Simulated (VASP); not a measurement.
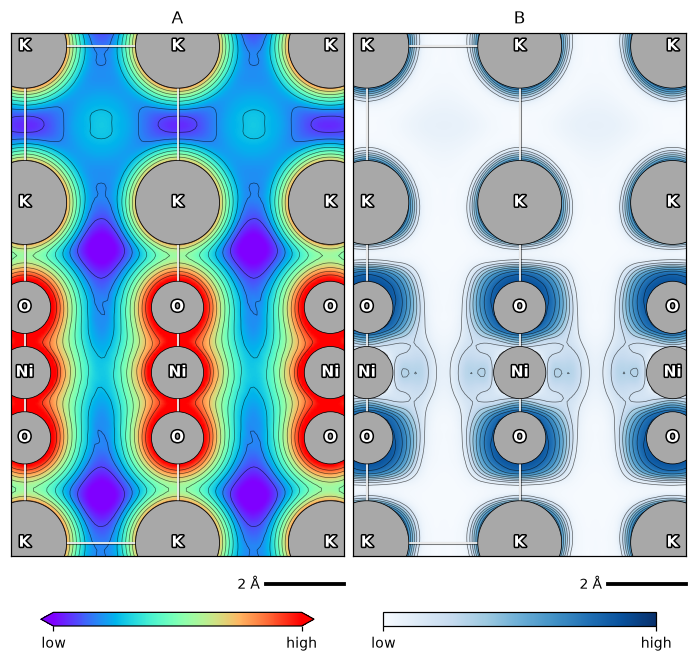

K2NiO2: 2 fields on the (010) plane of the conventional cell, with unlabelled colour scales. Grey discs cover the atomic cores.

Space group I4/mmm; not relaxed (largest force 0.8 eV/Å); computed pressure about 3 GPa in this cell.

These are results of VASP 6.6.1, Kohn-Sham DFT of a periodic cell, PBE, VASP PAW PBE potentials, recommended, not measurements.

> Match the panels to the quantities (electron localisation function and valence pseudo-density).

Panel A: valence pseudo-density. Panel B: electron localisation function. From the grid: Ni–O (1.67 Å): ρ at the midpoint is about 1.2 e/Å³; the ELF peaks at about 0.80 in the valence shell of O, 0.5 Å from its nucleus, and is about 0.50 at the midpoint. K–O (2.69 Å): ρ is about 0.13 e/Å³ halfway; the ELF is about 0.05 at the midpoint; a largely ionic contact.

Cost: the PBE single point behind this (5 atoms in its input) took 70 s on one MPI rank of Intel Xeon Platinum 8488C (Sapphire Rapids). Command: `mpirun -np 1 vasp_std > vasp.out`. The host was shared, so the time is rough.
